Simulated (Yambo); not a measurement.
System: wurtzite InP, space group P6_3mc, 4 atoms in the cell; a = 4.168 Å, c = 6.840 Å (hexagonal axes). Starting point: PBEsol, PseudoDojo 0.4 SR PBEsol stringent, no spin polarisation, no spin-orbit coupling, 3×3×4 k mesh, 1116 eV cutoff, fixed occupations (Yambo). Many-body step: HF with cutoff of exchange and Vxc 82 Ry.

In PBEsol the smallest gap over these k points is 0.55 eV, with direct gaps of 0.55 eV at Γ, 2.23 eV at A and 3.87 eV at H.

Question: What does HF give?

Answer: Over the k points that were corrected, the smallest gap goes from 0.55 eV in PBEsol (direct at Γ) to 6.41 eV in HF (direct at Γ), a change of +5.86 eV (+1058 %). Counted from the valence top, the lowest empty level moves by +5.86 eV at Γ, +6.34 eV at A and +6.15 eV at H; over the 10 points that were corrected the shifts run from +5.80 to +6.34 eV: a spread of 0.54 eV on a mean of 6.03 eV, so one scissor shift doesn't describe this level. Only two empty levels a point were corrected, so a higher one could drop under them. The top filled level also moves against the valence top, by −0.49 eV at K. Down to 2.3 eV under the top, the filled levels drop by about 0.18 eV more for each eV of depth, so the valence band is stretched by about 18 %.

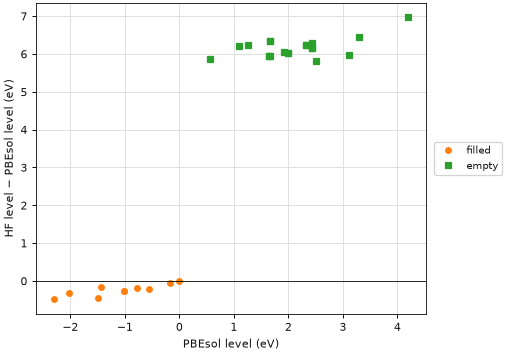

Change of each level from PBEsol to HF against its PBEsol energy, both sets counted from their own valence top.

```
k point  PBEsol direct gap (eV)  HF direct gap (eV)
      Γ                    0.55                6.41
      A                    2.23                8.78
      H                    3.87               10.17
```

Hartree-Fock has no screening and overstates gaps by far. The k mesh is coarse (spacing up to 0.58 Å⁻¹), so the values aren't converged. An odd mesh through Γ misses points on the zone boundary, where band edges often lie. Spin-orbit coupling is left out, which matters for In. The usual form of InP is zincblende.

Time and hardware: the Yambo run behind this (4 atoms in its input) needed 17 s of wall time on one thread of Arm Neoverse V1. The host was shared, so the time is rough. The ground-state run before it isn't counted.
